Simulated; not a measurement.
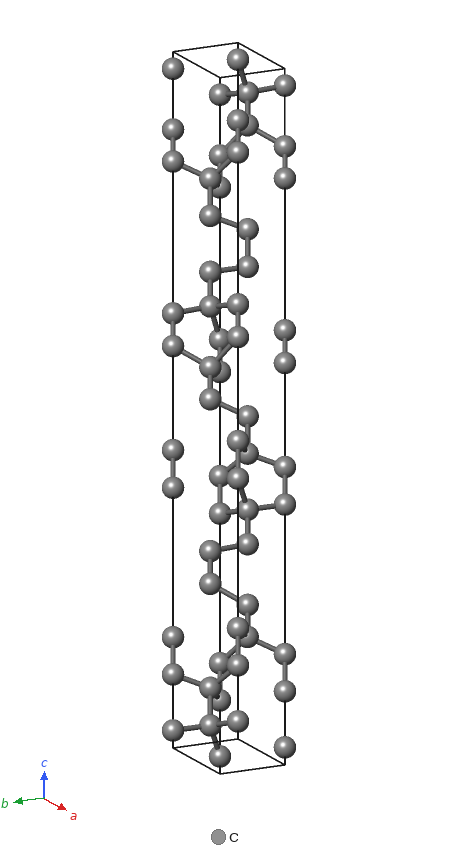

We look at a ball-and-stick model of the crystal from a general direction. The conventional unit cell is drawn as a box.

Explain the picture.

- The element is carbon.
- The atoms follow space group R3m (No. 160); the Bravais lattice is rhombohedral (trigonal R).
- The cell holds 30 atoms.
- C is coordinated by four C in a distorted tetrahedral arrangement.
- The bonds build a three-dimensional framework.

Origin of the cell: an entry, possibly a prediction, of the Crystallography Open Database. The cell was then strained or its atoms displaced on purpose. It was run through an electronic-structure code as a DFT input.

At this level of theory the run's own cell isn't at rest (compressed, at 4 GPa and force components up to 7.8 eV/Å), so its distances can differ from those at equilibrium, the more so the softer the solid.

Time and hardware: the LDA single point behind this (10 atoms in its input) took 20 s of wall time on 2 threads of Intel Xeon at 2.5 GHz (Skylake/Cascade Lake), with a peak memory of 0.5 GiB. The host was shared, and the program was a development build.
